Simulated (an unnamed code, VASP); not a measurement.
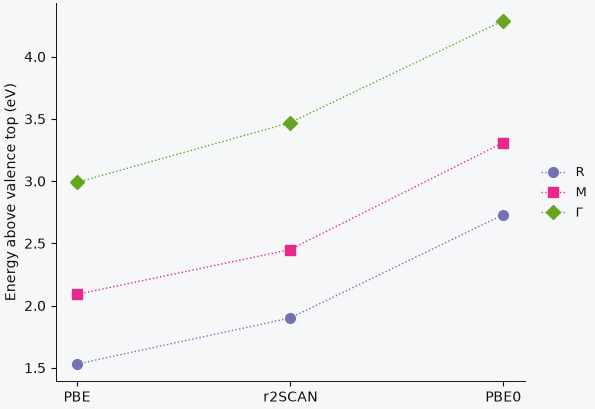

Lowest conduction level at each named k point, counted from the valence-band top at R, by several methods on one cell of cubic perovskite-type CsPbBr3, space group Pm-3m (No. 221), 5 atoms in the cell; cubic a = 5.870 Å. All runs are without spin-orbit coupling and carry no moments.

```
method  program  R (eV)  M (eV)  Γ (eV)
   PBE     VASP    1.53    2.09    2.99
r2SCAN     VASP    1.90    2.45    3.47
  PBE0  unnamed    2.73    3.31    4.29
```

**What does HSE06 give? It was run as: HSE06, unnamed-code PAW, 4×4×4 k mesh, 420 eV cutoff, Fermi-Dirac smearing of 0.05 eV (unnamed code).**

HSE06 screens off the long-range part of PBE0's exact exchange, so it lies between PBE and PBE0, here 0.62 eV under PBE0 at R. HSE06 gives 2.11 eV at R, 2.68 eV at M and 3.65 eV at Γ, which is +0.58 eV from PBE at R.

**How do the methods rank at R?**

From low to high: PBE 1.53, r2SCAN 1.90, HSE06 2.11, PBE0 2.73 eV.

**Do the methods agree on which of these conduction levels is lowest?**

Yes: all put it at R.

Settings. PBE: VASP PAW PBE potentials, release 64 (Pb_d, Cs_sv, Br), 6×6×6 k mesh, 520 eV cutoff, Gaussian smearing of 0.02 eV (VASP). r2SCAN: VASP PAW PBE potentials, release 64 (Pb_d, Cs_sv, Br), 6×6×6 k mesh, 520 eV cutoff, Gaussian smearing of 0.02 eV (VASP). PBE0: unnamed-code PAW, 4×4×4 k mesh, 420 eV cutoff, Fermi-Dirac smearing of 0.05 eV (unnamed code).

These are four of the 6 methods that were run on this cell. The runs come from different programs and meshes, which adds differences of its own. Spin-orbit coupling is left out, which matters for Pb and Br. CsPbBr3 is cubic only at high temperature; at room temperature it is distorted. r2SCAN, HSE06 and PBE0: the PAW data sets were made with another functional.

Wall times: PBE0 band structure in the unnamed code, 65 s on one NVIDIA H100 GPU, with 2 threads; HSE06 band structure in the unnamed code, 76 s on one NVIDIA H100 GPU, with 2 threads. They ran on 2 threads or MPI ranks of AMD EPYC 7R13 (Zen 3) or Intel Xeon 6975P-C (Granite Rapids), plus one NVIDIA H100 GPU for 2 of the runs. The times give a sense of scale, and aren't a controlled comparison. The hosts were shared, so the times are rough. The unnamed code was a development build.
